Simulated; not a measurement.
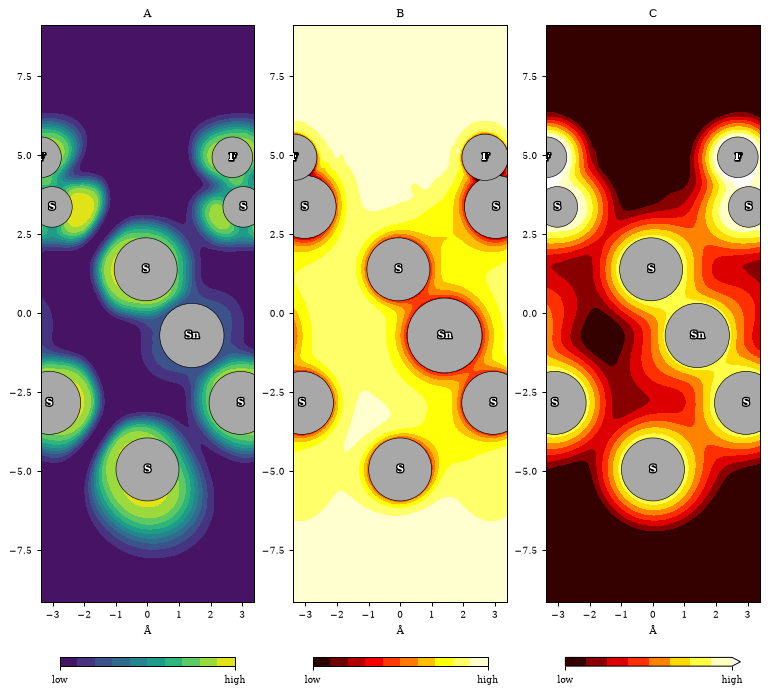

Sn3S6F2 (slab): 3 fields on the (100) plane of the calculation cell, a cut from vacuum to vacuum, with unlabelled colour scales. Grey discs cover the atomic cores.

Relaxed with some atoms or directions held in place (force components of up to 1.9 eV/Å remain).

Level of theory: DFT PBEsol, scalar-relativistic, plane waves, PAW.

Match the panels to the quantities (electron localisation function, electrostatic potential energy of an electron and valence pseudo-density).

Answer. Panel A: electron localisation function. Panel B: electrostatic potential energy of an electron (low next to the atoms, rising into the space between them). Panel C: valence pseudo-density. From the grid: Sn–S (2.56 Å): ρ at the midpoint is about 0.46 e/Å³; the ELF peaks at about 0.85 in the valence shell of S, 0.8 Å from its nucleus, and is about 0.55 at the midpoint.

Timing: the PBEsol relaxation behind this (11 atoms in its input) took 26 min (wall time) on 4 threads of Intel Xeon at 2.5 GHz (Skylake/Cascade Lake), with a peak memory of 1.5 GiB. The host was shared with other jobs. The program was a development build.
